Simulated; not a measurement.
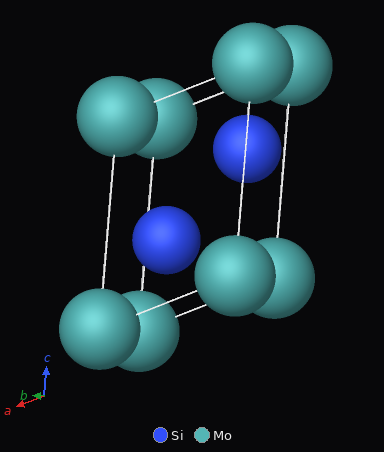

Spheres-only drawing of the structure, looking from a general direction. The unit cell is drawn as a box.

Si$_{2}$Mo, a = 3.02 Å, b = 3.12 Å, c = 4.49 Å, α = 108.24°, β = 108.39°, γ = 92.67°.

Calculation details: DFT PBEsol, scalar-relativistic, plane waves, PAW; a cutoff energy of 420 eV, k-points about 0.20 Å⁻¹ apart, Gaussian smearing of 0.15 eV, no spin polarisation.

> What does the calculation say: metal or gapped?

No gap: in this calculation bands cross the Fermi level.

> What pressure does the calculation give for this cell?

The computed pressure is 23.3 GPa (compressed: it would expand). The stress isn't hydrostatic: its largest component is 30.8 GPa in size.

The initial geometry was a structure as deposited in the Crystallography Open Database. The cell was then strained or its atoms displaced on purpose. It went into a calculation with the program.

At this level of theory the cell isn't at rest (compressed, at 23 GPa and force components up to 3.8 eV/Å), so its distances can differ from those at equilibrium, the more so the softer the solid.

Run time: the PBEsol single point behind this (3 atoms in its input) took 65 s of wall time on one thread of Arm Neoverse V2, with a peak memory of 1.1 GiB. Launch command: `dft run input.yaml --threads 1 --pin off --max-ram 2560MiB --backend cpu --events-out ev --progress --plain --runs-dir out`. The host was shared, so the time is rough. The program was a development build.
